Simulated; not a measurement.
## Two runs on PtTe2

System: PtTe2 (P-3m1, 3 atoms in the cell).
Method of run 1: DFT, PBE, plane waves, PAW, no spin polarisation.

The structure derives from an entry of the Crystallography Open Database. Text and figures count atoms from 1; the logs count them from 0 in places.

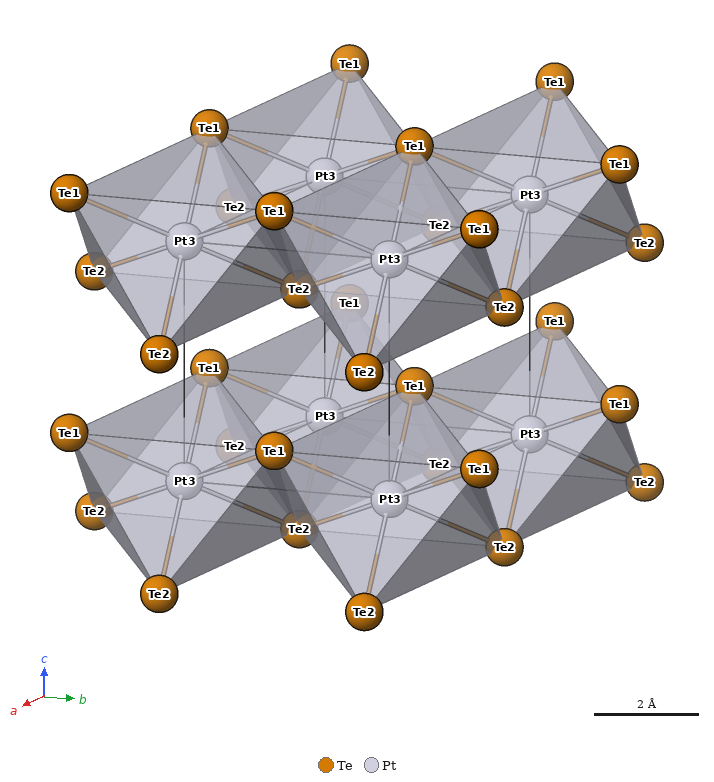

**Figure 1.** The input geometry (polyhedral view of the cell of the calculation, seen at an oblique angle; polyhedra are completed across the faces of the cell; atoms are numbered from 1 in the order of the input). An atom can appear more than once, as a periodic image.

## Input file, run 1
```yaml
crystal:
  lattice:
    - [4.0597560715, -2.916735016393e-11, 2.049095353027e-19]
    - [-2.029878035725, 3.515851891102, 5.598232613831e-19]
    - [2.658010219884e-19, 9.919829187073e-19, 5.105334681799]
  atoms:
    - { symbol: Te, position: [0.3333333333333, 0.6666666666667, 0.2657259878202] }
    - { symbol: Te, position: [0.6666666666667, 0.3333333333333, 0.7342740121798] }
    - { symbol: Pt, position: [1.68686299334e-34, 3.612978209331e-35, 1.10944212007e-19] }
basis:
  ecutwfc: 420
  ecutrho_ratio: 4
kpoints:
  mp_grid: { grid: [8, 8, 6] }
hamiltonian:
  xc: pbe
scf:
  occupations: { method: gaussian, width: 0.05 }
  algorithm: density_mixing
output:
  forces: true
  stress: true
```

Launched with:
```bash
dft run input.yaml --threads 4 --pin off --max-ram 8192MiB --backend cpu --events-out ev --progress --plain --runs-dir out
```

Hardware: 4 threads of Arm Neoverse V2, 24 GiB of memory available, shared host.

## Output, shortened to warnings, some set-up lines, iterations and results (run 1)
```
Basis set: ecut = 420 eV, 1409 PW (Γ), exchange–correlation on 60×60×72 points (8 copies of the dense FFT grid, shifted against one another)
Symmetry: 12 space group operations
k-points: 50 of 384
Initial density: superposition of atomic densities (neutral atoms: chi_scale 0, normalization atom), corrected by the library's trained network
[...]
SCF iter   1: F=—  HF=-26484.060074 eV  |F-HF|=—  |Δ(HF+E_count)|=         —  Δρ=3.19e-3  dr2=7.00e-3  ethr=1.77e-3  ⟨swp⟩=6.2  Hψ=6218  notcnv=0
SCF iter   2: F=—  HF=-26484.060705 eV  |F-HF|=—  |Δ(HF+E_count)|=   6.31e-4  Δρ=1.85e-3  dr2=4.16e-3  ethr=1.40e-5  ⟨swp⟩=2.0  Hψ=3248  notcnv=0  defer=3
SCF iter   3: F=—  HF=-26484.059302 eV  |F-HF|=—  |Δ(HF+E_count)|=   1.40e-3  Δρ=4.98e-4  dr2=8.71e-5  ethr=8.31e-6  ⟨swp⟩=2.0  Hψ=2526  notcnv=0  defer=3
SCF iter   4: F=—  HF=-26484.059365 eV  |F-HF|=—  |Δ(HF+E_count)|=   6.34e-5  Δρ=2.23e-4  dr2=1.75e-5  ethr=1.74e-7  ⟨swp⟩=2.0  Hψ=1895  notcnv=0  defer=3
SCF iter   5: F=—  HF=-26484.059392 eV  |F-HF|=—  |Δ(HF+E_count)|=   2.64e-5  Δρ=3.38e-5  dr2=1.14e-6  ethr=3.50e-8  ⟨swp⟩=2.0  Hψ=1996  notcnv=0  defer=3
SCF iter   6: F=-26484.059393 eV  HF=-26484.059393 eV  |F-HF|=3.90e-8  |Δ(HF+E_count)|=   1.03e-6  Δρ=8.15e-6  dr2=7.64e-8  ethr=2.00e-10  ⟨swp⟩=3.4  Hψ=6155  notcnv=0
SCF 1 converged in 6 iterations: F = -26484.059393 eV  dr2 = 7.64e-8
SCF converged after 6 iterations
Free energy (F): -26484.059393 eV
Harris-Foulkes:  -26484.059393 eV  (|F-HF|=3.90e-8)
Internal energy: -26484.057778 eV  (E = F + TS)
E sigma→0 (E₀):  -26484.058586 eV
Entropy (-TS):   -0.001615 eV (-0.538 meV/atom)
Fermi energy:    13.893762 eV
--- Per-component energies (eV) ---
  E_band       = -691.270975
  E_kinetic    = 1001.342440
  E_local      = -4372.271443  (includes V_loc(G=0)·N_el)
  E_nonlocal   = -421.380166
  E_hartree    = 2331.878423
  E_xc         = -511.864923
  E_vxc        = -513.209116  (∫ρ·V_xc dr)
  E_paw        = -18779.293465  (= ΣΔE_a)
  E_vpaw       = -1049.503531  (= ΣTr[D̂ρ^β])
  E_aug_tail   = -0.000143  (compensation charges beyond the density's cutoff)
  E_ewald      = -5732.468501
  E_smearing   = -0.001615  (= −TS)
  E_closure    = 0.000000  (closes the sum)
  Σ components = -26484.059393   (vs F -26484.059393, Δ=0.00e0)
--- Forces (eV/Å), atoms counted from 1 ---
  atom   1  Te     0.00000000     0.00000000    -0.00494184
  atom   2  Te    -0.00000000     0.00000000     0.00494184
  atom   3  Pt     0.00000000    -0.00000000     0.00000000
  max |Σ_I F_I| component: 4.34e-19 eV/Å
--- Stress (GPa, compression-positive) ---
        3.364833      -0.000000       0.000000
       -0.000000       3.364833       0.000000
        0.000000       0.000000       3.325791
  P = ⅓ Tr σ = 3.3518 GPa (33.518 kbar)
```

The input of run 2 differs as follows (lines with − go, lines with + come):
```diff
-    - [4.0597560715, -2.916735016393e-11, 2.049095353027e-19]
-    - [-2.029878035725, 3.515851891102, 5.598232613831e-19]
-    - [2.658010219884e-19, 9.919829187073e-19, 5.105334681799]
+    - [4.0179994522, 0.0, 0.0]
+    - [-2.0089997261, 3.4796895981, 0.0]
+    - [0.0, 0.0, 5.2119993301]
-    - { symbol: Te, position: [0.3333333333333, 0.6666666666667, 0.2657259878202] }
-    - { symbol: Te, position: [0.6666666666667, 0.3333333333333, 0.7342740121798] }
-    - { symbol: Pt, position: [1.68686299334e-34, 3.612978209331e-35, 1.10944212007e-19] }
+    - { symbol: Te, position: [0.3333333333, 0.6666666667, 0.25] }
+    - { symbol: Te, position: [0.6666666667, 0.3333333333, 0.75] }
+    - { symbol: Pt, position: [0.0, 0.0, 0.0] }
-  algorithm: density_mixing
+  eigenvalues: true
```

How does run 2 compare with run 1?

With the same functional and potentials, run 2 lies 28.4 meV per atom higher. The pressure goes from 3.35 to 7.83 GPa. The largest force goes from 0.005 to 0.935 eV/Å. The number of SCF iterations is the same.

## Output, shortened to warnings, some set-up lines, iterations and results (run 2)
```
Basis set: ecut = 420 eV, 1409 PW (Γ), exchange–correlation on 54×54×72 points (8 copies of the dense FFT grid, shifted against one another)
Symmetry: 12 space group operations
k-points: 50 of 384
Initial density: superposition of atomic densities (neutral atoms: chi_scale 0, normalization atom), corrected by the library's trained network
[...]
SCF iter   1: F=—  HF=-26483.974590 eV  |F-HF|=—  |Δ(HF+E_count)|=         —  Δρ=2.63e-3  dr2=5.25e-3  ethr=1.77e-3  ⟨swp⟩=6.4  Hψ=6555  notcnv=0
SCF iter   2: F=—  HF=-26483.975209 eV  |F-HF|=—  |Δ(HF+E_count)|=   6.19e-4  Δρ=1.55e-3  dr2=2.86e-3  ethr=1.05e-5  ⟨swp⟩=2.0  Hψ=3305  notcnv=0  defer=41
SCF iter   3: F=—  HF=-26483.974355 eV  |F-HF|=—  |Δ(HF+E_count)|=   8.54e-4  Δρ=3.95e-4  dr2=1.24e-4  ethr=5.71e-6  ⟨swp⟩=2.0  Hψ=2579  notcnv=0  defer=41
SCF iter   4: F=—  HF=-26483.974349 eV  |F-HF|=—  |Δ(HF+E_count)|=   6.51e-6  Δρ=7.22e-5  dr2=4.00e-6  ethr=2.47e-7  ⟨swp⟩=2.0  Hψ=2508  notcnv=0  defer=41
SCF iter   5: F=—  HF=-26483.974325 eV  |F-HF|=—  |Δ(HF+E_count)|=   2.39e-5  Δρ=1.35e-5  dr2=1.35e-7  ethr=8.01e-9  ⟨swp⟩=2.0  Hψ=1978  notcnv=0  defer=41
SCF iter   6: F=-26483.974325 eV  HF=-26483.974325 eV  |F-HF|=5.09e-11  |Δ(HF+E_count)|=   6.28e-8  Δρ=1.85e-6  dr2=2.30e-9  ethr=2.00e-10  ⟨swp⟩=8.8  Hψ=6375  notcnv=0
SCF 1 converged in 6 iterations: F = -26483.974325 eV  dr2 = 2.30e-9
SCF converged after 6 iterations
Free energy (F): -26483.974325 eV
Harris-Foulkes:  -26483.974325 eV  (|F-HF|=5.09e-11)
Internal energy: -26483.971937 eV  (E = F + TS)
E sigma→0 (E₀):  -26483.973131 eV
Entropy (-TS):   -0.002388 eV (-0.796 meV/atom)
Fermi energy:    14.072175 eV
--- Per-component energies (eV) ---
  E_band       = -694.077649
  E_kinetic    = 1003.779163
  E_local      = -4556.975211  (includes V_loc(G=0)·N_el)
  E_nonlocal   = -421.467287
  E_hartree    = 2422.409221
  E_xc         = -512.873709
  E_vxc        = -514.556708  (∫ρ·V_xc dr)
  E_paw        = -18779.425305  (= ΣΔE_a)
  E_vpaw       = -1049.675275  (= ΣTr[D̂ρ^β])
  E_aug_tail   = -0.000136  (compensation charges beyond the density's cutoff)
  E_ewald      = -5639.418674
  E_smearing   = -0.002388  (= −TS)
  E_closure    = 0.000000  (closes the sum)
  Σ components = -26483.974325   (vs F -26483.974325, Δ=0.00e0)
--- Forces (eV/Å), atoms counted from 1 ---
  atom   1  Te    -0.00000000     0.00000000     0.93454262
  atom   2  Te     0.00000000     0.00000000    -0.93454262
  atom   3  Pt    -0.00000000     0.00000000     0.00000000
  max |Σ_I F_I| component: 2.22e-16 eV/Å
--- Stress (GPa, compression-positive) ---
        8.410247      -0.000000      -0.000000
       -0.000000       8.410247      -0.000000
       -0.000000      -0.000000       6.658486
  P = ⅓ Tr σ = 7.8263 GPa (78.263 kbar)
```

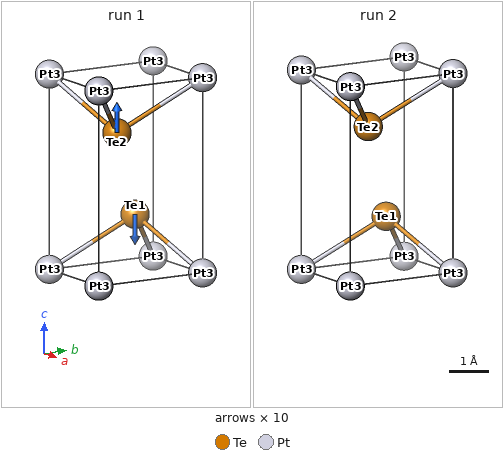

**Figure 2.** The two input geometries at one scale (ball-and-stick view of the cell of the calculation, seen slightly off an axis). The blue arrows on the first give the shifts of the atoms relative to the cell, magnified 10 times. The largest moves relative to the cell, 0.082 Å, are those of Te1 and Te2. Pt stays in place. The drawn cell changes at constant volume: a = b 4.060 → 4.018 Å (−1.0 %), c 5.105 → 5.212 Å (+2.1 %). Among the contacts that change: Te1–Pt3 2.708 → 2.661 Å.

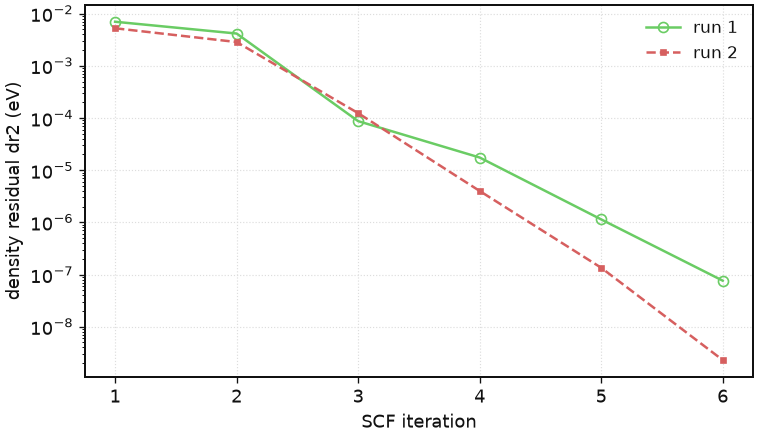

**Figure 3.** Convergence of the two runs: density residual dr2 against the SCF iteration. Run 1 takes 6 iterations in all, and run 2 takes 6.

## The two runs side by side

| quantity | run 1 | run 2 |
| --- | --- | --- |
| outcome | converged | converged |
| free energy per atom (eV) | −8828.0198 | −8827.9914 |
| energy per atom, smearing taken to zero (eV) | −8828.0195 | −8827.9910 |
| pressure (GPa) | 3.35 | 7.83 |
| largest force (eV/Å) | 0.005 | 0.935 |
| SCF iterations | 6 | 6 |
| irreducible k-points | 50 | 50 |
| plane waves at Γ | 1409 | 1409 |
| gap on the mesh (eV) | – | 0.00 |
| wall time (shared host) | 1.1 s | 1.2 s |

For both runs: Spin–orbit coupling is left out, which matters for Pt. For run 2: The cell is under a pressure of 7.8 GPa at this level, so it is not at its volume of zero pressure.
